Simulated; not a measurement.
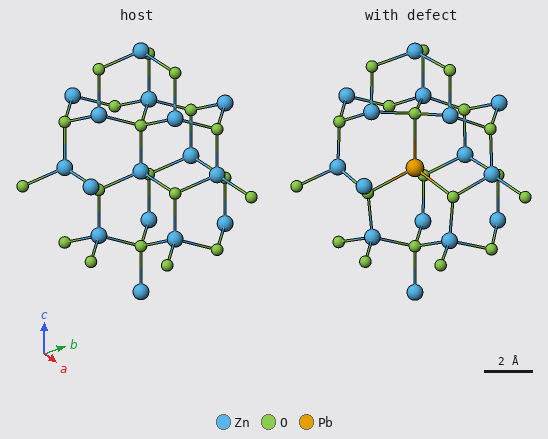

Left: perfect ZnO. Right: the same region with one point defect, after relaxing the atoms in a supercell of 36 sites. The picture is a ball-and-stick view of the atoms within 5.4 Å of one point, in a slice 5.0 Å thick across the line of sight, seen slightly off an axis.

All numbers below come from DFT PBE, scalar-relativistic, plane waves, PAW. Settings: plane-wave cutoff 420 eV; k-point mesh 2 × 2 × 2; occupations gaussian; smearing width 0.01 eV; mesh shifted by (0.5, 0.5, 0.5); no spin polarisation. The cell is small and the k-mesh coarse, so the numbers are rough. The axes drawn are those of the host's conventional cell.

What kind of defect was made?

Answer. A zinc atom is replaced by lead.

The charge state of the cell is 0.

What does the relaxation do around it?

Answer. In the host the Zn atom has 4 O at 2.00 to 2.01 Å; the Pb atom ends with 4 O at 2.30 to 2.39 Å. Of the host's atoms, an oxygen atom moves furthest from its site, by 0.52 Å. The Pb atom itself moves 0.14 Å from where it was put.

Wall-clock times with 36 atoms in the input, where recorded: PBE single point, 4.3 s on 4 threads of Intel Xeon 6975P-C (Granite Rapids); PBE relaxation, 1.8 min on 4 threads of Arm Neoverse V2. This isn't a like-for-like benchmark. The machines were shared, and the program was a development build.
